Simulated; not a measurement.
# Calculations on Li₂PdO₂

**1. Relaxation**

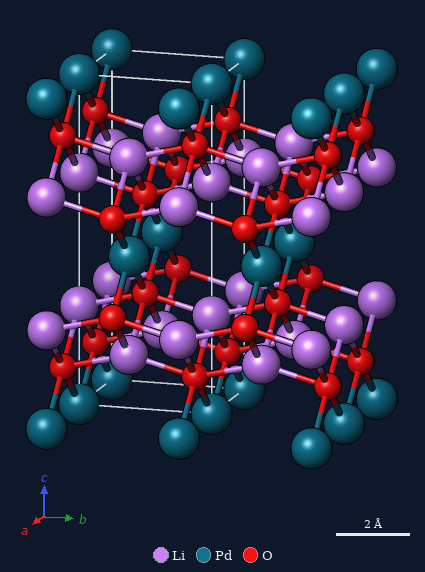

Starting structure of crystalline Li$_{2}$PdO$_{2}$ (set up in Immm). Style: ball-and-stick. Shown: the conventional cell (2 times the calculation's cell), repeated 2 × 2 × 1 with one cell outlined, slightly off an axis. Lengths and directions refer to the drawn axes.

Case: volume × 1.06, shape and atoms relaxed.

Computed with an electronic-structure code, DFT r2SCAN, scalar-relativistic, plane waves, PAW.

Input
```yaml
crystal:
  lattice:
    - [-1.5178118023, 1.9168888423, 4.6924271688]
    - [1.5178118023, -1.9168888423, 4.6924271688]
    - [1.5178118023, 1.9168888423, -4.6924271688]
  atoms:
    - { symbol: Li, position: [0.2988026323, 0.2988026323, 0.0] }
    - { symbol: Li, position: [0.7011973677, 0.7011973677, 0.0] }
    - { symbol: Pd, position: [0.0, 0.0, 0.0] }
    - { symbol: O, position: [0.1499219089, 0.6499219089, 0.5] }
    - { symbol: O, position: [0.8500780911, 0.3500780911, 0.5] }
basis:
  ecutwfc: 500
kpoints:
  mp_grid: { grid: [12, 12, 12] }
hamiltonian:
  xc: r2scan
scf:
  occupations: { method: gaussian, width: 0.02 }
output:
  forces: true
  stress: true
  eigenvalues: true
relax:
  adjacent_minimum: "off"
  f_tol: 0.01
  max_steps: 30
  cell: { stress_tol: 0.1, fix: [volume] }
```

What does the optimiser find from here?

The largest moves relative to the cell, 0.007 Å, are those of O4 and O5. O4 goes along −c. By element the largest moves are O 0.007 Å, Li 0.004 Å. Pd stays in place. The drawn cell changes at constant volume: a 3.036 → 3.021 Å (−0.5 %), b 3.834 → 3.857 Å (+0.6 %), c 9.385 → 9.375 Å (−0.1 %). Among the contacts that change: Li1–O5 1.976 → 1.990 Å, Pd3–O4 2.070 → 2.058 Å, Li1–O4 2.063 → 2.059 Å. The space group stays Immm (No. 71). Over 3 accepted moves (4 points after the start) the energy falls by 3.9 meV per cell of the calculation. Largest force component: 0.2 eV/Å at the start, 0.0056 eV/Å at the end. The pressure goes from −5.77 to −4.96 GPa. The SCF was repeated once at an unchanged geometry on a basis and grid sized afresh for the cell, which shifted the energy by 0.1 meV per cell of the calculation at most. The run took roughly 4 core-minutes on a shared host.

**2. Relaxation**

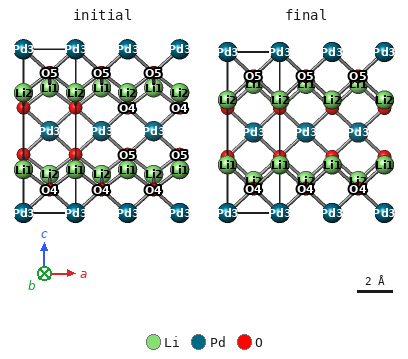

The structure of solid Li$_{2}$PdO$_{2}$ (set up in Immm) (coarse preliminary run) before (left) and after (right) a relaxation, at one scale.

The picture is a ball-and-stick view of the conventional cell (2 times the calculation's cell), repeated 3 × 1 × 1 with one cell outlined, seen along the b axis. Lengths and directions refer to the drawn axes.

Theory: DFT r2SCAN, scalar-relativistic, plane waves, PAW. Settings: plane-wave cutoff 500 eV; k-point mesh 8 × 8 × 8; occupations gaussian; smearing width 0.1 eV; no spin polarisation; cell and atoms relaxed; force threshold 0.05 eV/Å; at most 80 steps.

### Describe what moved and what it gained.

After 4 accepted moves (5 points after the start) the energy has fallen by 78.7 meV per atom. Largest force component: 1.2 eV/Å at the start, 0.015 eV/Å at the end. Pressure: 5.69 GPa at the start and −0.04 GPa at the end. At 1 point the geometry stayed and the basis and grid were re-selected for the new cell (energy shift of 0.1 meV per atom at most each time). The largest moves relative to the cell, 0.31 Å, are those of Li1 and Li2. Li2 goes along −c. By element the largest moves are Li 0.31 Å, O 0.07 Å. Pd stays in place. The volume changes by −1.0 %, with a 2.975 → 2.991 Å (+0.5 %), b 3.740 → 3.743 Å (+0.1 %), c 9.354 → 9.204 Å (−1.6 %). Near-neighbour distances that change, for instance: Li1–Pd3 2.479 → 2.751 Å, Li1–Li2 2.406 → 2.559 Å, Li1–O4 1.875 → 2.022 Å, Li1–O5 2.059 → 1.928 Å. Among the angles between lasting bonds that change: O4–Li2–O4 130.6° → 152.3°, Li2–O4–Li2 130.6° → 152.3°, O5–Li2–O5 105.0° → 95.4°. The space group stays Immm (No. 71).

**3. A change**

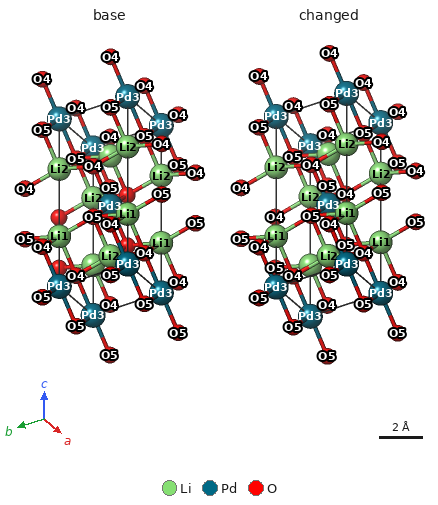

Left: a crystal of Li2PdO2 (set up in Immm). Right: the same structure after one change, at the same scale. Style: ball-and-stick. Shown: the conventional cell (2 times the calculation's cell), from a free direction. Lengths and directions refer to the drawn axes.

Method: DFT r2SCAN, scalar-relativistic, plane waves, PAW. Settings: plane-wave cutoff 500 eV; k-point mesh 12 × 12 × 12; occupations gaussian; smearing width 0.02 eV; no spin polarisation.

What distinguishes the right structure from the left one?

The volume is changed by +6.0 %. The cell's shape and the atoms are relaxed at that volume.

How do the computed properties respond?

Cell: a 2.991 → 3.021 Å (+1.0 %), b 3.743 → 3.857 Å (+3.0 %), c 9.203 → 9.375 Å (+1.9 %). Volume +6.0 %. The largest moves relative to the cell, 0.016 Å, are those of O4 and O5. O4 goes along −c. By element the largest moves are O 0.016 Å, Li 0.006 Å. Pd stays in place. Near-neighbour distances before and after: Li–O 1.928 → 1.990 Å, Li–O 2.024 → 2.059 Å, O–Pd 2.041 → 2.058 Å. The space group stays Immm (No. 71). The energy rises by 10.2 meV per atom. The pressure goes from 0.0 to −5.0 GPa.

**4. Scan**

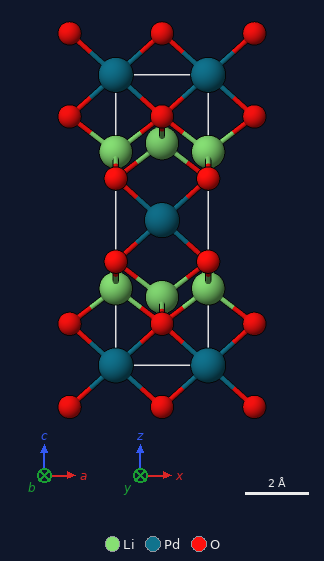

A scan of solid Li$_{2}$PdO$_{2}$ (Immm): the ratio of the cell's length along z to its lengths across, counted as 1 for the reference, is changed at fixed volume (a c/a path), with the atoms kept at their fractional coordinates. x, y and z are the Cartesian axes of the input. The picture shows the reference cell. A ball-and-stick model of the conventional cell (2 times the calculation's cell), repeated 1 × 1 × 1 with one cell outlined, seen along the b axis. Lengths and directions refer to the drawn axes.

These are results of DFT PBEsol, scalar-relativistic, plane waves, PAW, not measurements. Set-up: plane-wave cutoff 420 eV; k-point mesh 12 × 12 × 12; occupations gaussian; smearing width 0.05 eV; no spin polarisation. Energies (free energies at the smearing named) are counted from the cell as listed in its source, which wasn't relaxed.

```xyz
5
Lattice="-1.4875 1.8700 4.6770 1.4875 -1.8700 4.6770 1.4875 1.8700 -4.6770" Properties=species:S:1:pos:R:3 pbc="T T T"
Li    0.0000    0.0000    2.4788
Li    0.0000    0.0000    6.8752
Pd    0.0000    0.0000    0.0000
O     1.4875    0.0000    1.3376
O     0.0000    1.8700    3.3394
```

> What energies does the calculation give (the relative ratio: 0.85, 0.92, 0.96, 1.00, 1.10, 1.20)?

| axial ratio over its reference value | energy change (meV/atom) |
| --- | --- |
| 0.85 | 105.2 |
| 0.92 | 31.4 |
| 0.96 | 9.9 |
| 1.00 | 0.0 |
| 1.10 | 14.1 |
| 1.20 | 71.8 |

The lowest computed point lies at the relative ratio 1.00 (0.0 meV/atom). The end points stand at 105.2 meV/atom (0.85) and 71.8 meV/atom (1.20). The unrelaxed reference is under a pressure of 4.0 GPa. The distortion keeps the space group Immm. At the relative ratio 1.20 the cell of the drawing goes a 2.975 → 2.800 Å, b 3.740 → 3.519 Å, c 9.354 → 10.563 Å.

As a plot:

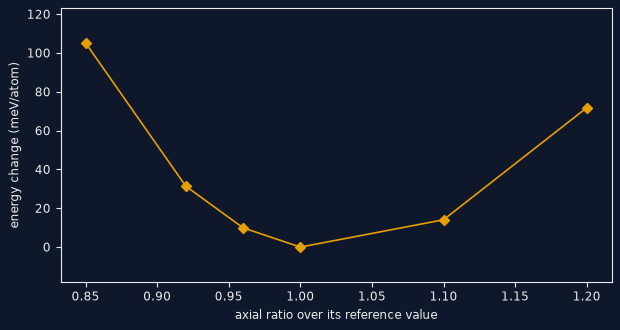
